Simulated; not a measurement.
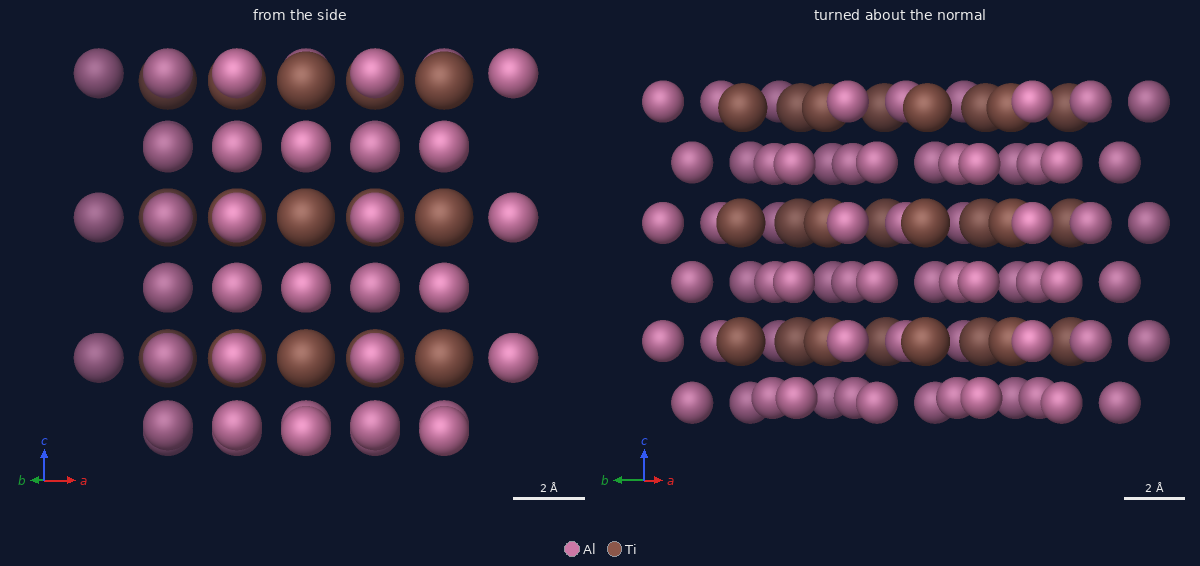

A spheres-only picture of a periodic slab, seen from the side and turned about the normal. The surface normal points up in side views; the vacuum is left out. 2×2 cells are drawn in the plane, with atoms at the edges repeated.

The cell holds 6 Ti, 12 Al. The slab was cut from bulk TiAl2 (Cmmm).

Q: Are the two faces alike, and what ends them?

A: The top face ends in Al and Ti, the bottom face in Al. The faces differ, so the slab can carry a dipole.

Q: Estimate the thickness.

A: About 10 Å from the lowest to the highest atom.

Q: Count the planes and say what each contains, starting at the top.

A: Six planes: Ti2Al / Al / Ti2Al / Al / Ti2Al / Al.

Q: What facet is shown?

A: (0 0 1).

Calculation details: DFT PBE, scalar-relativistic, plane waves, PAW; E_cut = 420 eV, a 9×6×1 k-point grid, Gaussian smearing of 0.1 eV, no spin polarisation.

Q: Estimate the work function for the two faces.

A: 4.32 eV at the top and 4.04 eV at the bottom.

The model was built from a structure based on an entry of the Crystallography Open Database, from which, or from its relaxed cell, a slab was cut. The atoms were relaxed in a fixed cell with the program, DFT PBE, scalar-relativistic, plane waves, PAW.

The PBE relaxation behind this (18 atoms in its input) took 7.8 min of wall time on 2 threads of Intel Xeon Platinum 8175M (Skylake/Cascade Lake), with a peak memory of 1.5 GiB. Command: `dft run input.yaml --threads 2 --pin off --max-ram 5120MiB --backend cpu --events-out ev --progress --plain --runs-dir out`. The host was shared with other jobs. The program was a development build.
